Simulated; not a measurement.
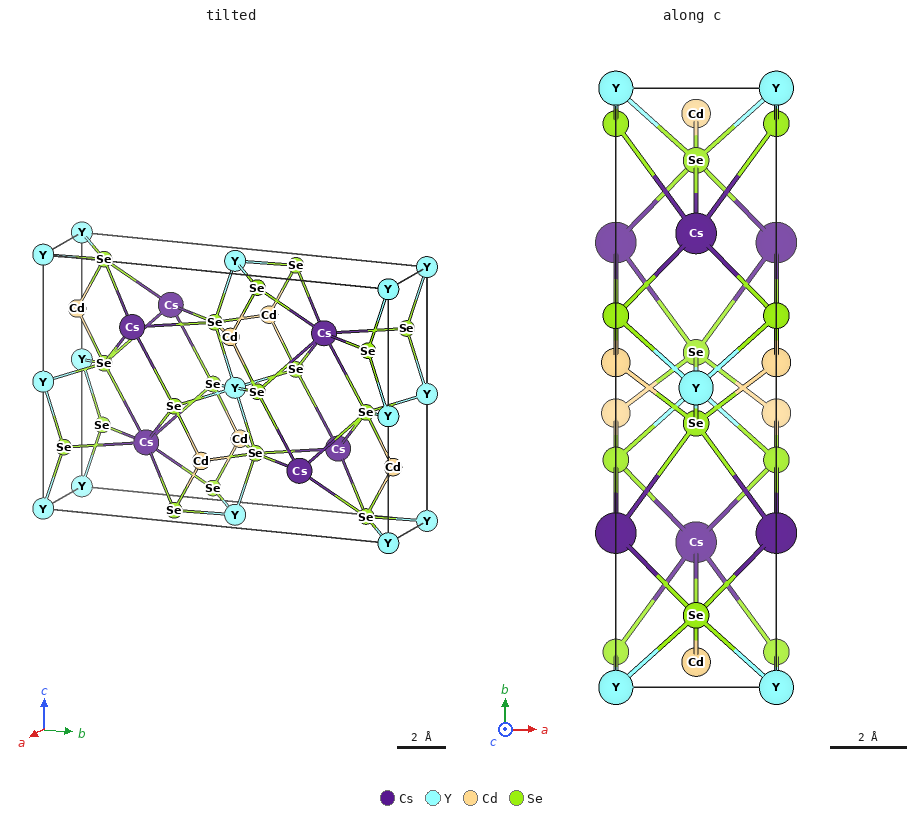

Crystal structure, ball-and-stick style, seen slightly off an axis and along the c axis. One conventional unit cell is framed, with atoms on its boundary repeated. Cell: a = 4.24 Å, b = 15.84 Å, c = 11.08 Å, α = 90.00°, β = 90.00°, γ = 90.00°.

Note that this is a measured structure from the Crystallography Open Database, scaled to 100.4 % of the listed volume, and that it hasn't been relaxed. The program was used for an electronic-structure calculation on it.

**State composition, symmetry and coordination.**

Its composition is CsYCdSe3. The atoms follow space group Cmcm (No. 63); the Bravais lattice is base-centred orthorhombic. One cell contains 4 Cs, 4 Y, 4 Cd, 12 Se, 24 atoms in all. Around each Cs lie eight Se at about 3.6 to 3.8 Å. Each Y is bonded to six Se in an octahedral arrangement at about 2.9 Å. Cd is coordinated by four Se in a distorted tetrahedral arrangement at about 2.6 to 2.7 Å. Se takes two kinds of site: 8f with three Cs, two Y and one Cd (about 3.8 Å to Cs, 2.9 Å to Y, 2.6 Å to Cd); 4c with two Cs, two Y and two Cd (about 3.6 Å to Cs, 2.9 Å to Y, 2.7 Å to Cd). With all bonds counted the structure is a three-dimensional framework. Leaving out the bonds to Cs, what remains is YCdSe3 layers parallel to (010).

Setup: DFT, PAW plane waves, r2SCAN, spin-orbit; an energy cutoff of 500 eV, k-points about 0.26 Å⁻¹ apart, cold smearing of 0.023 eV, no moments seeded, so the run stays non-magnetic, spinor wavefunctions.

**Does it come out as a metal, or with a gap?**

A semiconductor at this level, with a gap of 2.64 eV on the k-mesh.

**What net charge does each kind of atom have (Bader)?**

Cs +0.81 e; Y +1.98 e; Cd +0.65 e; Se -1.17 to -1.11 e.

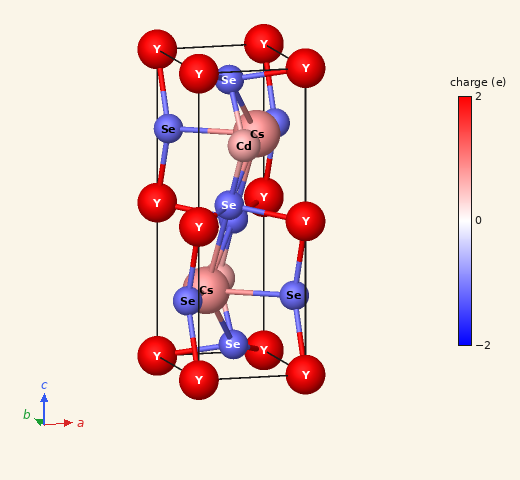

The atoms coloured by those charges. The run's cell of 12 atoms is drawn, so axes and origin can differ from the first picture.

**Are forces and stress small enough to call this relaxed?**

No. The largest force is 0.07 eV/Å, on Se. The pressure is 1.0 GPa, so the cell would expand.

Run time: the run behind this (12 atoms in its input) took 8.4 min (wall time) on 4 threads (processor not recorded). The program was a development build.
